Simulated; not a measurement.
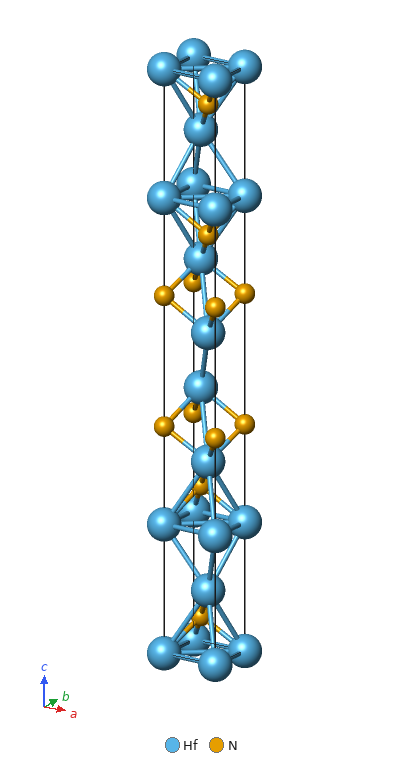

This ball-and-stick model is shown slightly off an axis. Lines trace the edges of the conventional unit cell.

Edges and angles: a = 3.20 Å, b = 3.20 Å, c = 23.26 Å, α = 90.00°, β = 90.00°, γ = 120.00°.

Bond cut-offs: Hf–Hf up to 3.22 Å, Hf–N up to 2.88 Å (cut-off distances).

The composition is Hf₃N₂.

> Which of the Bravais lattices applies?

Rhombohedral (trigonal R) lattice; the crystal system is trigonal.

> State the space group and its number.

R-3m (No. 166), with Hf on 6c, Hf on 3a and N on 6c.

Starting structure: a structure listed in the Materials Project. Earlier steps of the study, as a rule a relaxation of our own, may have changed the cell and positions, so they can lie some per cent off the listed ones. A calculation with the program used it as input.

At this level of theory the run's own cell isn't at rest (stretched, at -8 GPa), so its distances can differ from those at equilibrium, the more so the softer the solid.

Run time: a run of the LDA single point behind this (5 atoms in its input) needed 4.2 s on one thread of Intel Xeon Platinum 8488C (Sapphire Rapids), with a peak memory of 0.43 GiB. The host was shared, and the program was a development build.
